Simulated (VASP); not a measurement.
# Energy of Ge along an even scaling of the cell

System: Ge (Cmmm, 1 atom in the cell).
Method: Kohn-Sham DFT of a periodic cell, PBEsol, VASP PAW PBE potentials, recommended, no spin polarisation (VASP 6.6.1).

The 7 runs differ only in the geometry, by an even scaling of the cell at fixed fractional positions. The structure derives from a Materials Project entry.

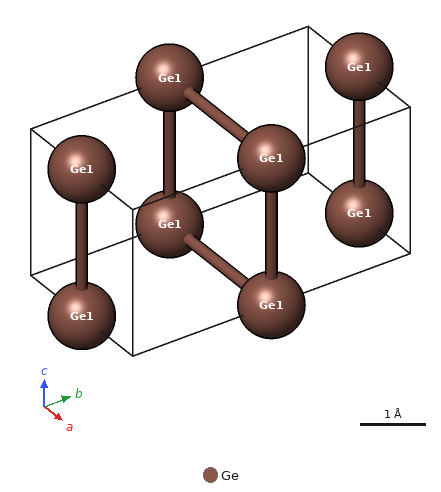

Figure 1. The structure of run 4 (ball-and-stick view of the cell 2 times as large as that of the calculation, set on its symmetry axes, seen at an oblique angle; atoms are numbered from 1 in the order of the input).

### INCAR of run 4
```
  PREC = Accurate
  ENCUT = 520
  EDIFF = 1E-7
  ISMEAR = -1
  SIGMA = 0.05
  LREAL = False
  LASPH = True
  NELM = 60
  ALGO = Normal
  ISIF = 2
  LWAVE = False
  LCHARG = False
  GGA = PS
  NBANDS = 13
```

### KPOINTS of run 4
```
regular mesh
0
Gamma
  11 11 10
```

### POSCAR of run 4
```
Ge
1.0
    1.3971490000     -2.6005160000      0.0000000000
    1.3971490000      2.6005160000      0.0000000000
    0.0000000000      0.0000000000      2.6982310000
Ge
1
Direct
    0.5000000000      0.5000000000      0.0000000000
```

Command:
```bash
cat potpaw_PBE.64/Ge_d/POTCAR > POTCAR
mpirun -np 1 vasp_std > vasp.out
```

Run 5 differs from it as follows:
```diff
-    1.3971490000     -2.6005160000      0.0000000000
-    1.3971490000      2.6005160000      0.0000000000
-    0.0000000000      0.0000000000      2.6982310000
+    1.4064019120     -2.6177384622      0.0000000000
+    1.4064019120      2.6177384622      0.0000000000
+    0.0000000000      0.0000000000      2.7161006002
```

### Results, with one run withheld

```csv
run,volume per atom (Å³),"free energy per atom, from the lowest run given (meV)",pressure (GPa)
1,18.431,0.00,−0.08
2,18.823,1.54,−1.61
3,19.215,6.63,−2.98
4,19.607,14.90,−4.20
5,19.999,?,?
6,20.391,39.65,−6.25
7,20.783,55.51,−7.09
```

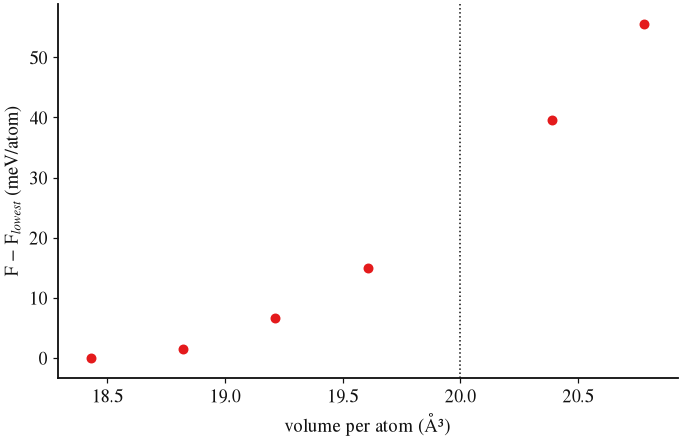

Figure 2. Free energy per atom of the runs given; the dotted line marks run 5.

Estimate the energy of run 5 from the others.

A cubic polynomial in V^(−2/3) (the Birch–Murnaghan form), fitted to the 6 runs given, misses them by at most 0.01 meV per atom. With x = V^(−2/3) − 0.13797 Å⁻², it reads F = 12.651 − 4902.3 x + 4.7012e+05 x² + 8.0398e+05 x³ (meV per atom). At run 5 it gives 26.01 meV per atom, and the run itself gives 26.01. The slope of the fit gives a pressure −dF/dV of −5.07 GPa there, and the run prints −5.28 GPa. The two needn't agree exactly: the fit is approximate, and the printed stress carries an error of its own. The fit has its minimum at 18.470 Å³ per atom, where V d²F/dV² gives 76.2 GPa. Cell shape and fractional positions are held, so this is the stiffness under even scaling; the relaxed bulk modulus wasn't computed.

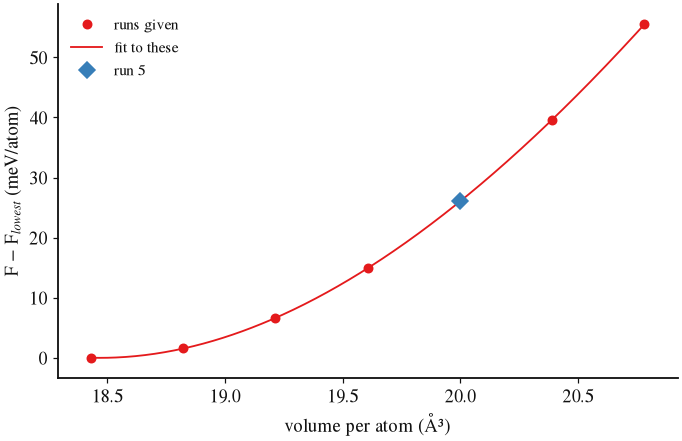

Figure 3. The fit and the withheld run.

### OSZICAR and lines of OUTCAR (run 5)
```
N       E                     dE             d eps       ncg     rms          rms(c)
DAV:   1     0.634746519583E+02    0.63475E+02   -0.71482E+03  6015   0.289E+03
DAV:   2     0.102440168892E+01   -0.62450E+02   -0.59645E+02  5891   0.411E+02
DAV:   3    -0.465505900374E+01   -0.56795E+01   -0.56484E+01  6539   0.721E+01
DAV:   4    -0.473991057305E+01   -0.84852E-01   -0.84840E-01  6356   0.952E+00
DAV:   5    -0.474076984825E+01   -0.85928E-03   -0.85927E-03  6591   0.108E+00    0.130E+00
DAV:   6    -0.472644098493E+01    0.14329E-01   -0.13001E-02  6976   0.253E+00    0.707E-01
DAV:   7    -0.472156684428E+01    0.48741E-02   -0.72590E-03  7145   0.162E+00    0.888E-02
DAV:   8    -0.472134289941E+01    0.22394E-03   -0.74865E-04  6846   0.621E-01    0.266E-02
DAV:   9    -0.472134365633E+01   -0.75693E-06   -0.13095E-05  6940   0.433E-02    0.726E-03
DAV:  10    -0.472134367969E+01   -0.23361E-07   -0.60029E-07  6863   0.114E-02
   1 F= -.47213437E+01 E0= -.47192772E+01  d E =-.413296E-02
[... from OUTCAR:]
  free energy    TOTEN  =        -4.72134368 eV
  energy without entropy =       -4.71721072  energy(sigma->0) =       -4.71927720
 E-fermi :   5.8357     XC(G=0): -11.0895     alpha+bet :-11.7903
  free  energy   TOTEN  =        -4.7213436797 eV
  energy  without entropy=       -4.7172107158  energy(sigma->0) =       -4.71927720
```

Cost: 5 timed runs behind this (PBEsol equation of state) needed 20 to 23 s of wall time each (median 22 s), on one MPI rank of Intel Xeon Platinum 8259CL (Skylake/Cascade Lake). The hosts were shared with other jobs, which can slow a run.
